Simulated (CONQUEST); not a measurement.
# AlP: 7 runs along one coordinate

System: AlP (4 atoms in the cell).
Method: Kohn-Sham DFT of a periodic cell, PBEsol, PseudoDojo NC PBEsol, no spin polarisation (CONQUEST 1.3).

The 7 runs differ only in the geometry, by an even scaling of the cell at fixed fractional positions. The structure derives from an entry of the Crystallography Open Database.

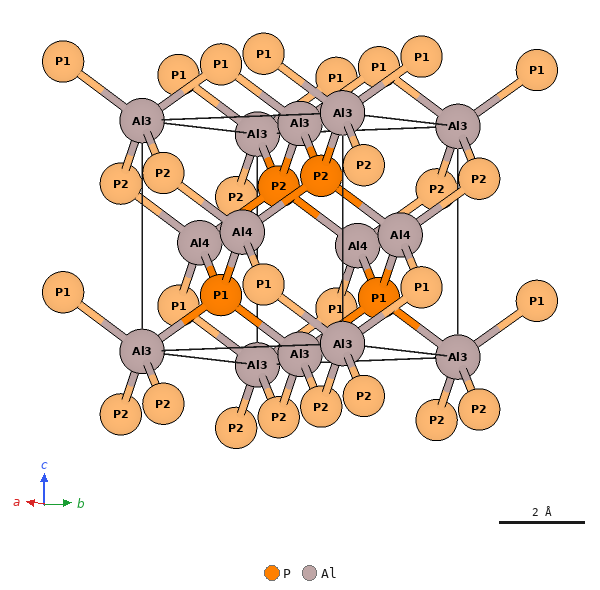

Figure 1. The structure of run 4 (ball-and-stick view of the cell 2 times as large as that of the calculation, set on its symmetry axes, seen at an oblique angle; neighbours outside the cell are drawn fainter; atoms are numbered from 1 in the order of the input). An atom can appear more than once, as a periodic image.

### Input of run 4
```
IO.Title AlP
IO.Coordinates coords.dat
IO.FractionalAtomicCoords T
IO.Iprint 2
IO.Iprint_init 1
General.NumberOfSpecies 2
General.PseudopotentialType hamann
AtomMove.TypeOfRun static
AtomMove.FullStress T
Grid.PointsAlongX 36
Grid.PointsAlongY 36
Grid.PointsAlongZ 60
DM.SolutionMethod diagon
Diag.MPMesh T
Diag.GammaCentred T
Diag.MPMeshX 7
Diag.MPMeshY 7
Diag.MPMeshZ 5
Diag.kT 0.00183747
minE.SCTolerance 1e-6
SC.MaxIters 100
IO.AtomChargeOutput T
%block ChemicalSpeciesLabel
1 30.970 P
2 26.980 Al
%endblock
```

Command:
```bash
OMP_NUM_THREADS=1 Conquest
```

Lattice vectors (Å) and fractional positions of run 4:
```
   3.854439    0.000000    0.000000
   0.000000    3.854439    0.000000
   0.000000    0.000000    5.451000
P   0.000000  0.500000  0.250000
P   0.500000  0.000000  0.750000
Al  0.000000  0.000000  0.000000
Al  0.500000  0.500000  0.500000
```

Run 2 has the same physical settings and fractional positions; its lattice vectors (Å) are:
```
   3.802346    0.000000    0.000000
   0.000000    3.802346    0.000000
   0.000000    0.000000    5.377329
```

### Results, with one run withheld

```tsv
run	volume per atom (Å³)	free energy per atom, from the lowest run given (meV)	pressure (GPa)	gap on the mesh (eV)
1	19.031	41.20	8.54	1.24
2	19.436	?	?	?
3	19.841	10.04	3.98	1.33
4	20.246	2.49	1.95	1.37
5	20.651	0.00	0.08	1.40
6	21.056	1.81	−1.48	1.44
7	21.461	7.45	−2.96	1.47
```

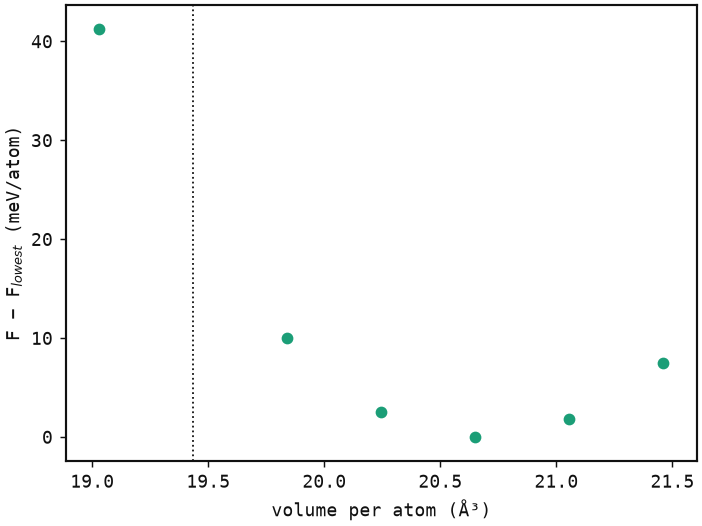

Figure 2. Free energy per atom of the runs given; the dotted line marks run 2.

Fit the runs given and predict run 2.

A cubic polynomial in V^(−2/3) (the Birch–Murnaghan form), fitted to the 6 runs given, misses them by at most 0.09 meV per atom. With x = V^(−2/3) − 0.13414 Å⁻², it reads F = 1.4364 + 2047.7 x + 7.1909e+05 x² − 70000 x³ (meV per atom). At run 2 it gives 22.67 meV per atom, and the run itself gives 22.75. The slope of the fit gives a pressure −dF/dV of 6.14 GPa there, and the run prints 6.10 GPa. The fit has its minimum at 20.683 Å³ per atom, where V d²F/dV² gives 87.2 GPa: the bulk modulus at this level, since symmetry fixes the shape and the positions. The gap on the mesh goes, without turning, from 1.24 eV in run 1 to 1.47 eV in run 7; run 2 has 1.29 eV. These are gaps of this functional on this mesh, which can miss the band edges; they aren't the measured gap.

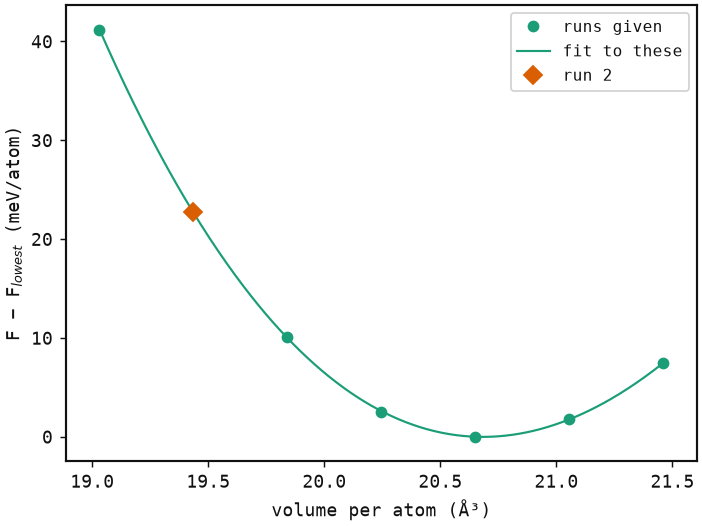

Figure 3. The fit and the withheld run.

### Some lines of the output (run 2)
```
[...]
          DFT Total Energy                 :       -18.544477564373615 Ha
          Free Energy (E-TS)               :       -18.544688579929211 Ha
          DFT Total Energy                 :       -18.544598694461605 Ha
          Free Energy (E-TS)               :       -18.544608569705087 Ha
          DFT Total Energy                 :       -18.544605896537121 Ha
          Free Energy (E-TS)               :       -18.544606416317482 Ha
          DFT Total Energy                 :       -18.544606383522247 Ha
          Free Energy (E-TS)               :       -18.544606411170022 Ha
          DFT Total Energy                 :       -18.544606385258685 Ha
          Free Energy (E-TS)               :       -18.544606410918338 Ha
          DFT Total Energy                 :       -18.544606386511113 Ha
      | Free Energy as E-TS      =       -18.544606410918338 Ha
      |* DFT total energy        =       -18.544606386511113 Ha
    force: Average pressure:      6.09506912 GPa
```

Notes: With a small basis of atomic orbitals these values can differ much from converged plane-wave results.

Time and hardware: 7 timed runs behind this (PBEsol equation of state) took 45 to 58 s of wall time each (median 51 s), on one thread of Intel Xeon Platinum 8375C (Ice Lake). The hosts were shared with other jobs.
